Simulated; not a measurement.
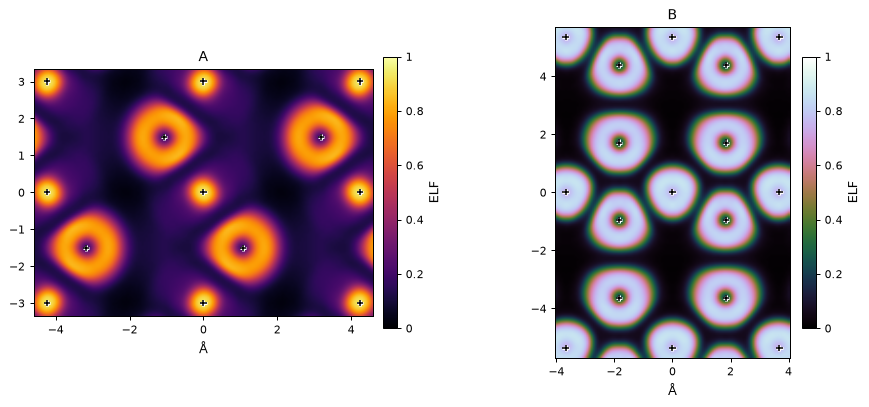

The electron localisation function of 2 systems, each on a plane through atoms (crosses mark nuclei in the plane).

Theory: DFT, PBE, plane waves, PAW.

System 1: Cu2O, the (11̄0) plane of the conventional cell. Space group Pn-3m; a cell that goes back to a database of computed crystals (as listed there, or changed since), not necessarily the ambient phase; started from the database structure prototype, which need not be the ambient phase; computed pressure about 4 GPa in this cell; computed without spin polarisation.

```yaml
crystal:
  lattice:
    - [4.24608, 0.00000, 0.00000]
    - [0.00000, 4.24608, 0.00000]
    - [0.00000, 0.00000, 4.24608]
  atoms:
    - { symbol: Cu, position: [0.25000, 0.25000, 0.75000] }
    - { symbol: Cu, position: [0.75000, 0.25000, 0.25000] }
    - { symbol: Cu, position: [0.25000, 0.75000, 0.25000] }
    - { symbol: Cu, position: [0.75000, 0.75000, 0.75000] }
    - { symbol: O, position: [0.50000, 0.50000, 0.50000] }
    - { symbol: O, position: [0.00000, 0.00000, 0.00000] }
```

System 2: HfO2, the (100) plane of the conventional cell. Space group P4₂/nmc; a cell that goes back to a database of computed crystals (as listed there, or changed since), not necessarily the ambient phase; started from the database structure prototype, which need not be the ambient phase; changed on purpose from its base cell (hydrostatic strain +3.0%); computed pressure about −9 GPa in this cell.

### Which map belongs to which system?

Panel A is system 1, Cu2O: the plane holds Cu and O. Cu–O (1.84 Å): the ELF peaks at about 0.85 in the valence shell of O, 0.6 Å from its nucleus, and is about 0.25 at the midpoint; no localised pair shows between them. Panel B is system 2, HfO2: the plane holds Hf and O. Hf–O (2.08 Å): the ELF peaks at about 0.85 in the valence shell of O, 0.6 Å from its nucleus, and drops to about 0.20 between the two atoms: no localised pair shows between them.

Of two timed runs behind this (PBE single point; inputs of 6 atoms), the shorter needed 2.2 s of wall time and the longer 4.3 s, on 2 threads of AMD EPYC 7R13 (Zen 3). Launch command of the longer: `dft run input.yaml --threads 2 --pin off --max-ram 20275MiB --backend cpu --events-out ev --progress --plain --runs-dir out`. The hosts were shared, so the times are rough. The program was a development build.
